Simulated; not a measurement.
Run report: Si₁₆C₁₆O, single-point calculation (part 1 of 3)

- system: Si₁₆C₁₆O (slab, 33 atoms in the cell)
- method: DFT PBE+D3(BJ), scalar-relativistic, plane waves, PAW, PAW set soft_1, spin-polarised

The structure derives from an entry of the Crystallography Open Database. Figures and captions count atoms from 1; the log counts them from 0 in places.

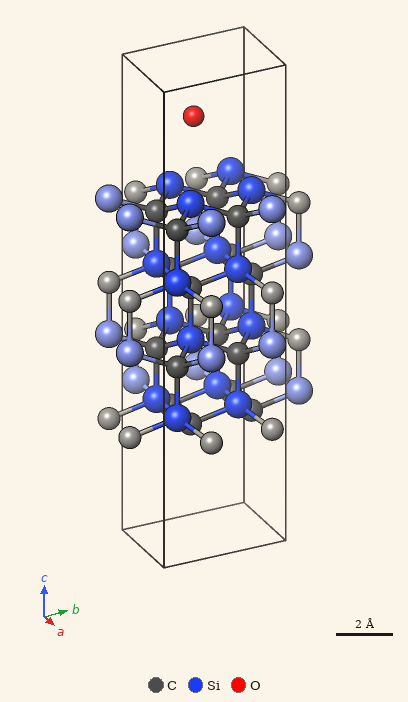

**Figure 1.** The structure as given in the input (ball-and-stick view of the cell of the calculation, with the vacuum cut short, seen slightly off an axis; neighbours outside the cell are drawn fainter). An atom can appear more than once, as a periodic image.

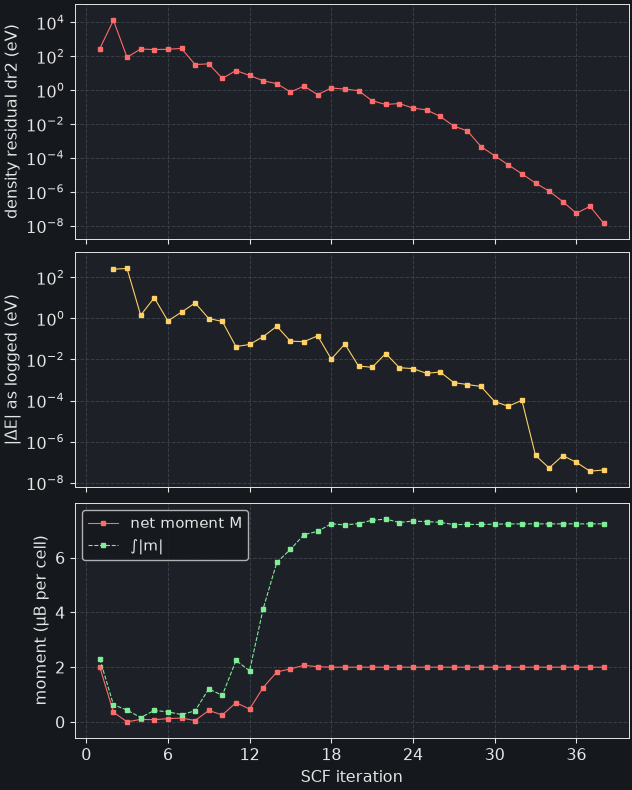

**Figure 2.** Convergence of the self-consistent field: density residual dr2, size of the energy change and magnetic moment against the SCF iteration. The residual falls unevenly and jumps up by a factor of two or more 6 times on the way down. The net moment starts and ends at 2.0 μB per cell, with excursions between 0.0 and 2.1 on the way.

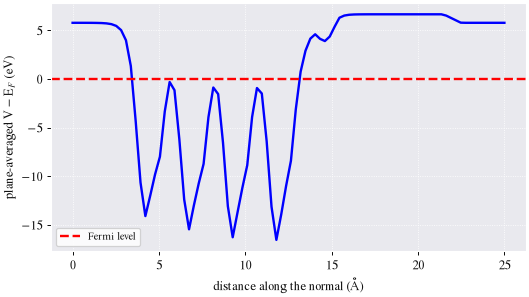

**Figure 3.** Plane average of the electrostatic potential energy of an electron across the cell, from the Fermi level. The vacuum level lies 6.66 eV above the Fermi level on the upper side and 5.79 eV on the lower.

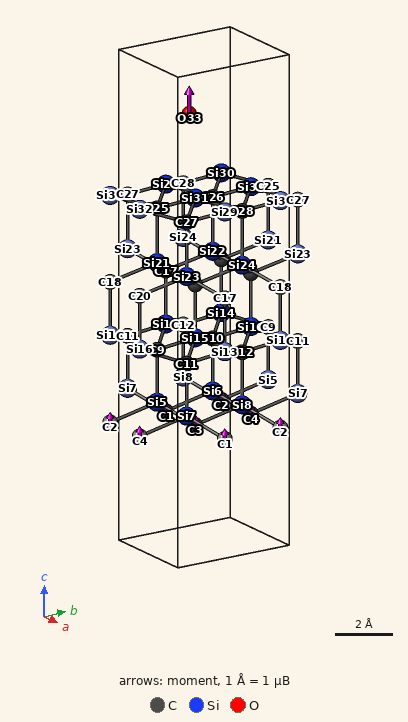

**Figure 4.** Magnetic moments of the sites as pink arrows (ball-and-stick view of the cell of the calculation, with the vacuum cut short, seen slightly off an axis; neighbours outside the cell are drawn fainter; atoms are numbered from 1 in the order of the input); small moments hardly show. The run is collinear, so the axis drawn is arbitrary. Site moments: O33 (1.01 μB); C1, C2, C3, C4 (0.39 μB); Si31 (−0.13 μB); Si30, Si32 (−0.11 μB); C9, C10, C11, C12 (0.06 μB). They are counted near the atoms and needn't add up to the moment of the cell.

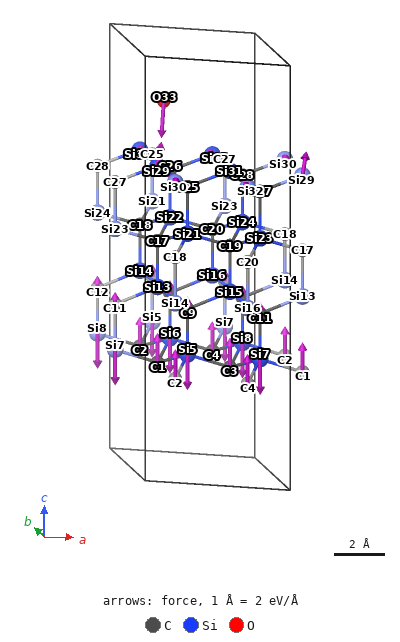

**Figure 5.** Forces on the atoms as pink arrows (ball-and-stick view of the cell of the calculation, with the vacuum cut short, seen slightly off an axis; neighbours outside the cell are drawn fainter; atoms are numbered from 1 in the order of the input); the smallest are left out. The largest act on O33 (3.01 eV/Å); Si5, Si7 (2.98 eV/Å); Si6, Si8 (2.97 eV/Å); C3 (2.49 eV/Å), among others. The geometry is not a stationary point of this energy.

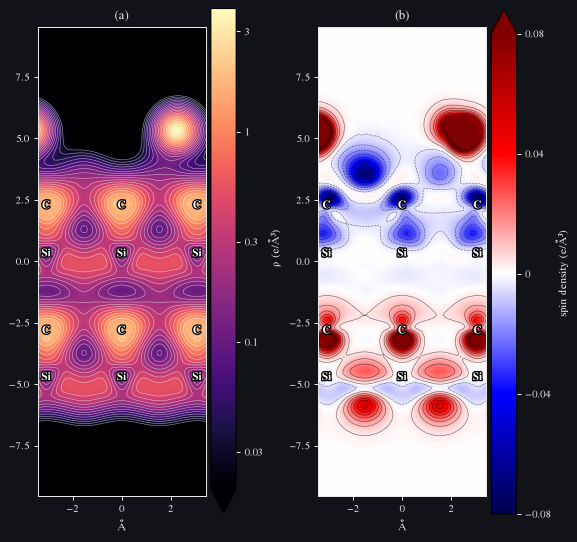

**Figure 6.** (a) valence electron density; (b) spin density (up minus down) on the (100) plane of the calculation cell, a cut from vacuum to vacuum. Si–C (1.89 Å): ρ at the midpoint is about 0.84 e/Å³. The density dies away to nearly zero in the vacuum. The cell of the calculation (33 atoms) carries 2.0 μB net. The fields are those of the smooth PAW valence density.

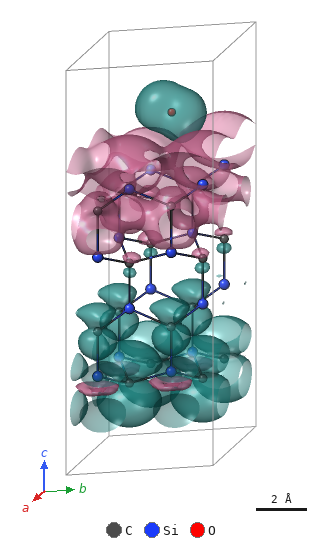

**Figure 7.** Isosurfaces of the magnetisation density (up minus down) at +0.008 (teal) and −0.008 e/Å³ (pink), seen slightly off an axis. Sticks mark near contacts. The cell of the calculation (33 atoms) carries 2.0 μB net.

The input that produced these results follows, with the program's output.

**Input**
```yaml
crystal:
  lattice:
    - [6.1399129993, 0.0, 0.0]
    - [-3.0699564997, 5.3173206344, 0.0]
    - [0.0, 0.0, 25.2849897019]
  atoms:
    - { symbol: C, position: [0.1666666667, 0.3333333333, 0.1581966237] }
    - { symbol: C, position: [0.1666666667, 0.8333333333, 0.1581966237] }
    - { symbol: C, position: [0.6666666667, 0.3333333333, 0.1581966237] }
    - { symbol: C, position: [0.6666666667, 0.8333333333, 0.1581966237] }
    - { symbol: Si, position: [0.3333333333, 0.1666666667, 0.1829439402] }
    - { symbol: Si, position: [0.3333333333, 0.6666666667, 0.1829439402] }
    - { symbol: Si, position: [0.8333333333, 0.1666666667, 0.1829439402] }
    - { symbol: Si, position: [0.8333333333, 0.6666666667, 0.1829439402] }
    - { symbol: C, position: [0.3333333333, 0.1666666667, 0.2578244962] }
    - { symbol: C, position: [0.3333333333, 0.6666666667, 0.2578244962] }
    - { symbol: C, position: [0.8333333333, 0.1666666667, 0.2578244962] }
    - { symbol: C, position: [0.8333333333, 0.6666666667, 0.2578244962] }
    - { symbol: Si, position: [0.1666666667, 0.3333333333, 0.2825718128] }
    - { symbol: Si, position: [0.1666666667, 0.8333333333, 0.2825718128] }
    - { symbol: Si, position: [0.6666666667, 0.3333333333, 0.2825718128] }
    - { symbol: Si, position: [0.6666666667, 0.8333333333, 0.2825718128] }
    - { symbol: C, position: [0.1666666667, 0.3333333333, 0.3586249161] }
    - { symbol: C, position: [0.1666666667, 0.8333333333, 0.3586249161] }
    - { symbol: C, position: [0.6666666667, 0.3333333333, 0.3586249161] }
    - { symbol: C, position: [0.6666666667, 0.8333333333, 0.3586249161] }
    - { symbol: Si, position: [0.3333333333, 0.1666666667, 0.3819669959] }
    - { symbol: Si, position: [0.3333333333, 0.6666666667, 0.3819669959] }
    - { symbol: Si, position: [0.8333333333, 0.1666666667, 0.3819669959] }
    - { symbol: Si, position: [0.8333333333, 0.6666666667, 0.3819669959] }
    - { symbol: C, position: [0.3333333333, 0.1666666667, 0.4593330038] }
    - { symbol: C, position: [0.3333333333, 0.6666666667, 0.4593330038] }
    - { symbol: C, position: [0.8333333333, 0.1666666667, 0.4593330038] }
    - { symbol: C, position: [0.8333333333, 0.6666666667, 0.4593330038] }
    - { symbol: Si, position: [0.1666666667, 0.3333333333, 0.4819060575] }
    - { symbol: Si, position: [0.1666666667, 0.8333333333, 0.4819060575] }
    - { symbol: Si, position: [0.6666666667, 0.3333333333, 0.4819060575] }
    - { symbol: Si, position: [0.6666666667, 0.8333333333, 0.4819060575] }
    - { symbol: O, position: [0.25, 0.5, 0.5807789473], spin: 2.0 }
basis:
  ecutwfc: 420
kpoints:
  mp_grid: { grid: [6, 6, 1] }
hamiltonian:
  xc: pbe
  pseudopotentials: { kind: paw, paw: { folder: soft_1 } }
  dispersion: d3bj
scf:
  occupations: { method: gaussian, width: 0.05 }
output:
  forces: true
  eigenvalues: true
  populations: true
  write_density: true
  write_potential: true
  elf: true
  volumetric_format: npy
magnetization:
  spin_polarized: true
efield:
  axis: 3
  dipole_correction: true
  ramp_width: 0.04
```

Command:
```bash
dft run input.yaml --threads 4 --pin off --max-ram 12288MiB --backend cpu --events-out ev --progress --plain --runs-dir out
```

**Output**
```
Engine: dft, x86_64-unknown-linux-gnu
Pseudopotentials: kind: paw
Pseudopotential: C, paw, valence charge 4, recommended cutoff 420 eV (normal), [file]
Pseudopotential: Si, paw, valence charge 4, recommended cutoff 420 eV (normal), [file]
Pseudopotential: O, paw, valence charge 6, recommended cutoff 420 eV (normal), [file]
Functional definition: PBE
  parameter kappa = 0.804
  parameter beta = 0.06672455060314922
  exchange = pbe_x(kappa = kappa, mu = beta*pi^2/3)
  correlation = pbe_c(beta = beta)
Crystal: 33 atoms, lattice volume = 825.501 Å³
Basis set: ecut = 420 eV, 16099 PW (Γ), exchange–correlation on 90×90×360 points (8 copies of the dense FFT grid, shifted against one another)
Bands: 101, of which v1, the nominal top of the filled ones, is band 67 counted from 1 (66 counted from 0)
Symmetry: 2 space group operations
k-points: 13 of 36 (time reversal used)
Non-local potential: C, projectors of the file, l = 0: 2, l = 1: 2, l = 2: 1
Non-local potential: Si, projectors of the file, l = 0: 2, l = 1: 2, l = 2: 1
Non-local potential: O, projectors of the file, l = 0: 2, l = 1: 2, l = 2: 1
PAW form: soft (Blöchl's): semilocal exchange-correlation on the pseudo side does not see the compensation charge
PAW one-centre angular grid: C, 110 points (default); XC on 64 Gauss nodes
PAW one-centre angular grid: Si, 110 points (default); XC on 64 Gauss nodes
PAW one-centre angular grid: O, 110 points (default); XC on 64 Gauss nodes
Starting moments: Σ|m| = 2 μB on 1 of 33 sites
Initial wavefunctions: pseudopotential atomic-orbital guess
Functional: x = pbe(κ = 0.804, μ = 0.2195149727645171), c = pbe(β = 0.06672455060314922)
```

The PBE+D3(BJ) single point behind this (33 atoms in its input) needed 1.9 min on 4 threads of Intel Xeon 6975P-C (Granite Rapids), with a peak memory of 2.9 GiB. The host was shared with other jobs. The program was a development build.
